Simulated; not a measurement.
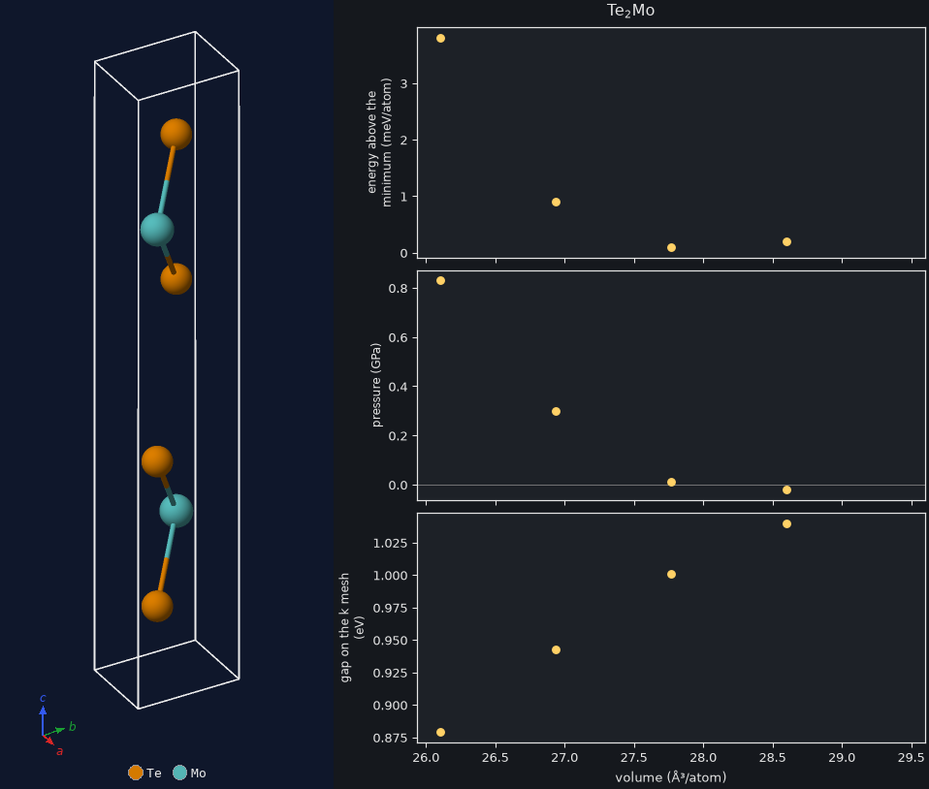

The figure shows the energy above the minimum, pressure and gap on the k mesh against volume for Te₂Mo, space group P6_3/mmc (No. 194). The conventional cell is drawn beside the plot.

The given structure:
```
CELL_PARAMETERS angstrom
3.55707 0.00000 0.00000
-1.77853 3.08051 0.00000
0.00000 0.00000 15.20472
ATOMIC_POSITIONS crystal
Te 0.33333 0.66667 0.63109
Te 0.66667 0.33333 0.13109
Te 0.33333 0.66667 0.86891
Te 0.66667 0.33333 0.36891
Mo 0.33333 0.66667 0.25000
Mo 0.66667 0.33333 0.75000
```

How it was computed, with an electronic-structure code: third-order Birch-Murnaghan fit to density functional energies at scaled volumes of the given relaxed cell, shape and atoms relaxed at each volume (as far as symmetry leaves them free); energies count from the fitted minimum; plane waves with PAW datasets, Γ-centred k mesh. Level: PBE, no spin polarisation.

- wave cutoff: 420 eV
- k mesh: 12×12×2
- occupations: Gaussian
- smearing width: 0.02 eV

The point at volume 29.434 Å³/atom is left out of the plot. What does the calculation give there?

```json
{"volume (Å³/atom)": "29.434", "energy above the minimum (meV/atom)": "0.6", "pressure (GPa)": "-0.06", "gap on the k mesh (eV)": "1.048"}
```

Note: pressure derivative unusual; weakly bound, no dispersion correction.

Wall times with 6 atoms in the input, where recorded: PBE cell relaxation, 11 s on 2 threads of Intel Xeon 6975P-C (Granite Rapids); PBE fixed-volume relaxation (4 runs), 18 to 21 s each on 2 threads of AMD EPYC 9R45 (Zen 5). The times give a sense of scale, and aren't a controlled comparison. The hosts were shared with other jobs. The program was a development build.
